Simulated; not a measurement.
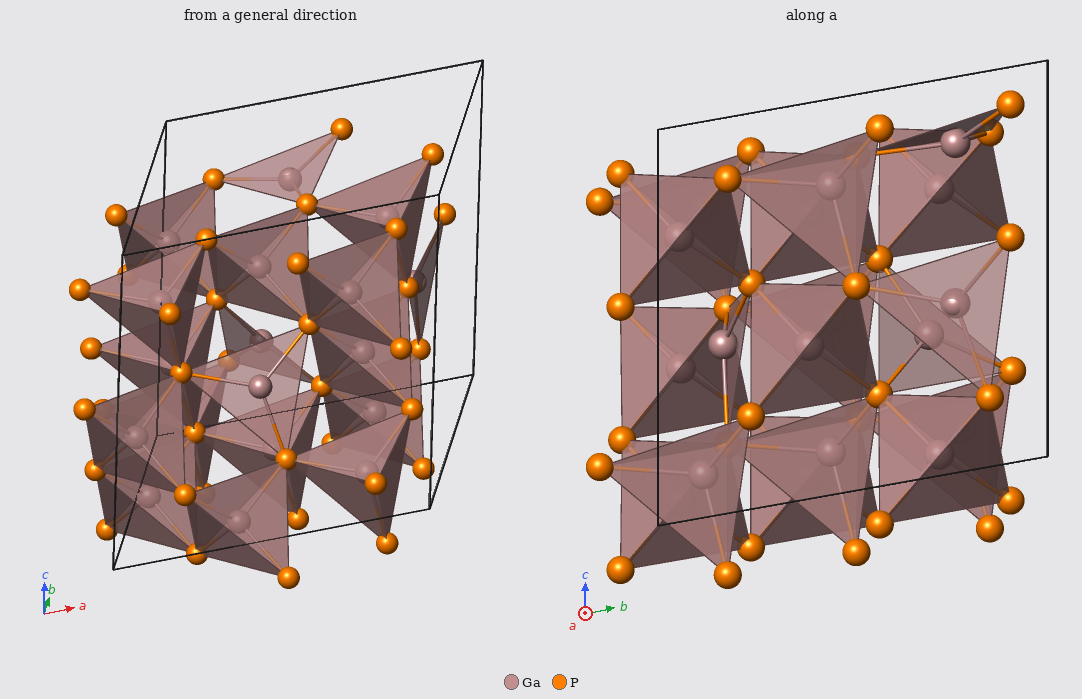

Crystal structure, polyhedral style, seen from a general direction and along the a axis. The simulation cell is drawn as a box. Some neighbours outside the box are added.

The composition is Ga$_{18}$P$_{17}$.

Describe the environment of the P atoms.

Answer. Four Ga in a distorted tetrahedral arrangement.

What extended units do the bonds make?

Answer. The bonds build a three-dimensional framework.

Provenance: a structure listed in the Materials Project, repeated into a supercell with a point defect put in. The atoms were relaxed in a fixed cell with DFT PBE, scalar-relativistic, plane waves, PAW.

Time and hardware: the PBE relaxation behind this (35 atoms in its input) took 2.2 min on 4 threads of AMD EPYC 7B13 (Zen 3), with a peak memory of 2.8 GiB. The host was shared, and the program was a development build.
